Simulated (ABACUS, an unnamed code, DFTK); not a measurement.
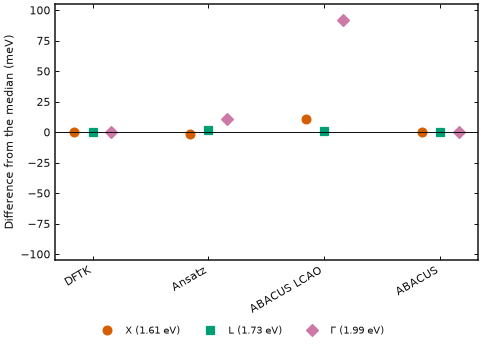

Lowest conduction level at each named k point, counted from the valence-band top at Γ, for zincblende GaP, space group F-43m (No. 216), 2 atoms in the primitive cell, volume scaled by a factor 0.98; cubic a = 5.414 Å. Four runs by three programs used PBE (no spin polarisation, no spin-orbit coupling) on the same cell and 8×8×8 k mesh. The plot shows each result less the median of the plane-wave runs, which the legend gives. The cell is at 4 GPa in the unnamed code.

### How well do the programs agree?

The plane-wave programs (unnamed code, DFTK and ABACUS) agree within 11 meV at these points. ABACUS LCAO departs by up to +91 meV (at Γ).

```csv
program,kind,valence electrons,X (eV),L (eV),Γ (eV)
DFTK,plane waves,18,1.613,1.733,1.986
unnamed code,plane waves,18,1.611,1.734,1.997
ABACUS LCAO,local basis,18,1.624,1.734,2.078
ABACUS,plane waves,18,1.613,1.733,1.986
```

Settings. dojo.nc.sr.pbe.v0_4_1.standard.upf (PBE), 1088 eV cutoff, Fermi-Dirac smearing of 0.05 eV (DFTK). Unnamed-code PAW, 420 eV cutoff, Fermi-Dirac smearing of 0.05 eV (unnamed code). PseudoDojo NC SR 0.4.1 PBE standard, TZDP LCAO (the cutoffs set its grid) basis, Fermi-Dirac smearing of 0.05 eV (ABACUS 3.10.1). PseudoDojo NC SR 0.4.1 PBE standard, 1102 eV cutoff, Fermi-Dirac smearing of 0.05 eV (ABACUS).

Measured GaP has its conduction bottom near X; the order of its valleys hangs on the functional and the volume. LDA, GGA and most meta-GGA functionals understate gaps. ABACUS LCAO: the atomic orbitals were generated for these runs and aren't a published set. ABACUS LCAO: the basis of atomic orbitals isn't converged, which shifts gaps and empty levels.

Wall time with 2 atoms in the input: PBE single point in the unnamed code, 1.7 s on one thread, on Intel Xeon. The hosts were shared, and the unnamed code was a development build.
